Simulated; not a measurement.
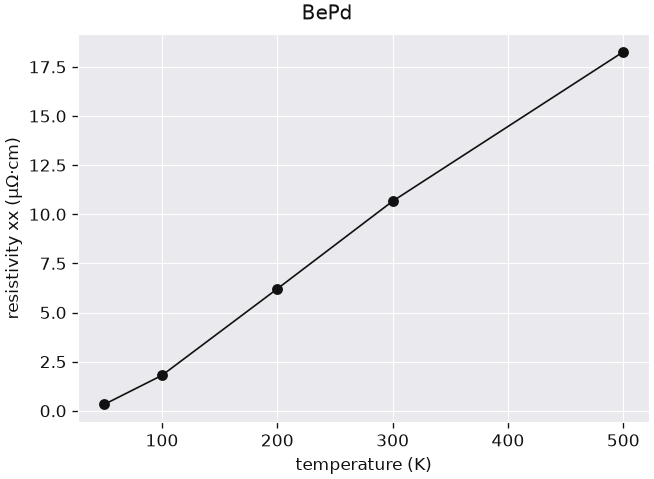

Plotted: resistivity xx against temperature for BePd, space group Pm-3m (No. 221).

Starting cell:
```xyz
2
Lattice="2.8299 0.0000 0.0000 0.0000 2.8299 0.0000 0.0000 0.0000 2.8299" Properties=species:S:1:pos:R:3 pbc="T T T"
Be    0.0000    0.0000    0.0000
Pd    1.4150    1.4150    1.4150
```

Method: plane-wave density functional theory, PAW datasets, Methfessel-Paxton smearing 0.2 eV: resistivity and Hall coefficient from the Boltzmann equation with scattering by harmonic phonons alone, displaced supercell. Level: PBE, no spin polarisation.

PAW set soft_2; wave cutoff 420 eV; k mesh 12×12×12; supercell (2, 2, 2); fine mesh 24×24×24.

The resistivity zz equals the resistivity xx.

From this curve and the settings, what does the calculation give for the Hall coefficient at the same points?

The Hall coefficient goes from 9.17 ×10⁻¹¹ m³/C at temperature 50 K to 10.19 ×10⁻¹¹ m³/C at 500 K, not monotonically, with a high of 12.69 ×10⁻¹¹ m³/C at 100 K.

| temperature (K) | Hall coefficient (×10⁻¹¹ m³/C) |
| --- | --- |
| 50 | 9.17 |
| 100 | 12.69 |
| 200 | 11.95 |
| 300 | 10.92 |
| 500 | 10.19 |

Limits of the calculation: not converged in the fine mesh; small supercell, couplings not converged in it.

Run time: the PBE phonon run behind this took 37 s (wall time) on 8 threads of AMD EPYC 7R43 (Zen 3), with a peak memory of 1.4 GiB. Launch command: `dft run input.yaml --threads 8 --pin off --max-ram 15360MiB --backend cpu --events-out ev --progress --plain --runs-dir out`. The host was shared, and the program was a development build.
